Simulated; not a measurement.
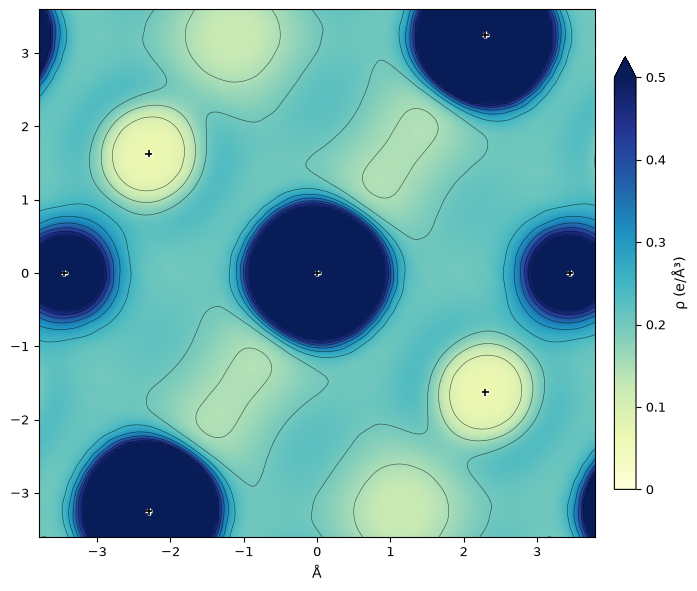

The valence charge density (pseudo) on a plane through atoms (crosses mark nuclei in the plane).

Level of theory: DFT PBE, scalar-relativistic, plane waves, PAW.

Candidates:
A. CdTe, a = 6.62 Å, b = 6.62 Å, c = 6.62 Å, α = 90.00°, β = 90.00°, γ = 90.00°. Space group F-43m.
B. MoS₂, a = 9.96 Å, b = 9.96 Å, c = 9.96 Å, α = 70.38°, β = 70.38°, γ = 70.38°. Space group R3m; a cell that goes back to a database of computed crystals (as listed there, or changed since), not necessarily the ambient phase; computed without spin polarisation.
C. Ti₄Al₁₂H (cell with a defect), a = 6.89 Å, b = 6.89 Å, c = 6.89 Å, α = 109.47°, β = 109.47°, γ = 109.47°. Computed without spin polarisation.

Question: Which candidate gave the map?

Answer: Candidate C: Ti₄Al₁₂H on the (100) plane of the calculation cell, which holds Ti, Al and H. Al–H (1.99 Å): ρ is about 0.25 e/Å³ halfway. Ti–Al (2.81 Å): ρ at the midpoint is about 0.21 e/Å³.

Run times: 3 timed runs behind this (inputs of 2 to 39 atoms) took 11 to 65 s of wall time each, on 1 to 4 threads of various AMD EPYC and Arm Neoverse processors. The hosts were shared, so the times are rough. The program was a development build.
